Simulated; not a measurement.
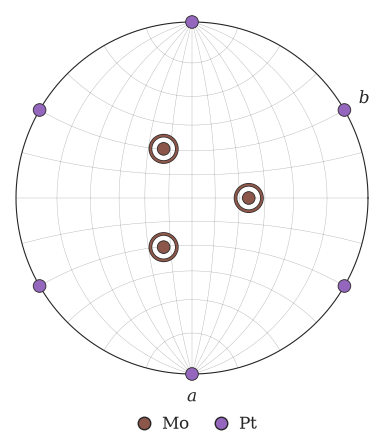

Crystal: MoPt, the input geometry of an electronic-structure calculation (not necessarily at equilibrium). Directions from one platinum atom at (1/3, 2/3, 1/2) to its bonded neighbours, in stereographic projection down c (filled: above the plane of the page or in it, open: below). Geometry calculated from the standardised cell; symmetry tolerance 0.002 Å.

Neighbours are counted up to 3.12 Å for Mo, 3.16 Å for Pt.

```yaml
crystal:
  lattice:
    - [2.82147, 0.00000, 0.00000]
    - [-1.41074, 2.44347, 0.00000]
    - [0.00000, 0.00000, 4.52709]
  atoms:
    - { symbol: Mo, position: [0.66667, 0.33333, 0.00000] }
    - { symbol: Pt, position: [0.33333, 0.66667, 0.50000] }
```

Question: How many neighbours are there, and at what angles?

Answer: 12: 6 Mo at 2.79 Å, 6 Pt at 2.82 Å. Angles between bonds: 60° (18×), 61° (6×), 90° (12×), 109° (3×), 120° (18×), 146° (6×), 180° (3×).

Question: What is the site's symmetry in the crystal?

Answer: Point group -6m2 (D3h), order 12: one −6 axis, three twofold axes, four mirror planes. In P-6m2 (No. 187) this is Wyckoff position 1d.

Timing: the PBE single point behind this (2 atoms in its input) took 12 s (wall time) on one thread (processor not recorded). The program was a development build.
